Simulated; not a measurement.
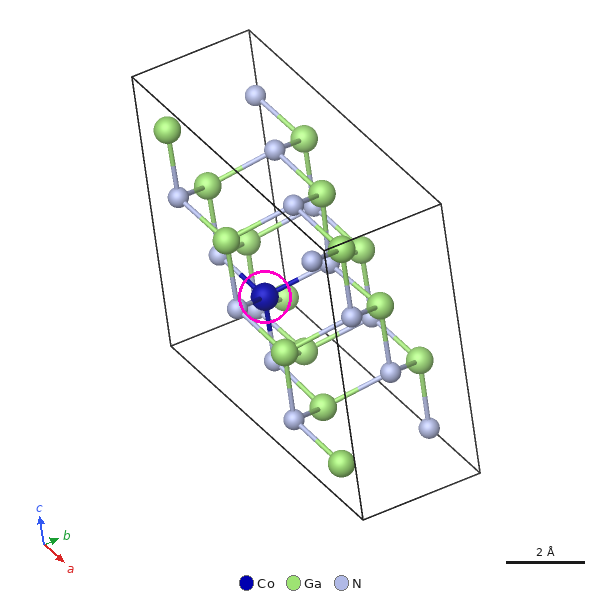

The crystal in a ball-and-stick representation, seen slightly off an axis. The edges of the supercell are marked. The host is GaN, in a cell of 32 sites, and the cell carries a charge of +1. A ring marks the defect's site.

Question: Where does the cell differ from the host, and how?

Answer: Cobalt on a gallium site (a substitutional impurity). It is bonded to four N in a tetrahedral arrangement at about 1.9 Å.

Level of theory and settings: DFT PBE, scalar-relativistic, plane waves, PAW, wavefunction cutoff 420 eV, a 2×2×2 sampling of the Brillouin zone, Gaussian smearing of 0.01 eV, collinear spins.

Question: Does the defect leave unpaired spin?

Answer: Yes, 1.0 μB in the cell.

The atoms were relaxed in the host's cell with DFT PBE, scalar-relativistic, plane waves, PAW.

Timing: the PBE relaxation behind this (32 atoms in its input) took 4.3 min (wall time) on 4 threads of Arm Neoverse V1, with a peak memory of 1.7 GiB. The machine was shared, so the time is rough. The program was a development build.
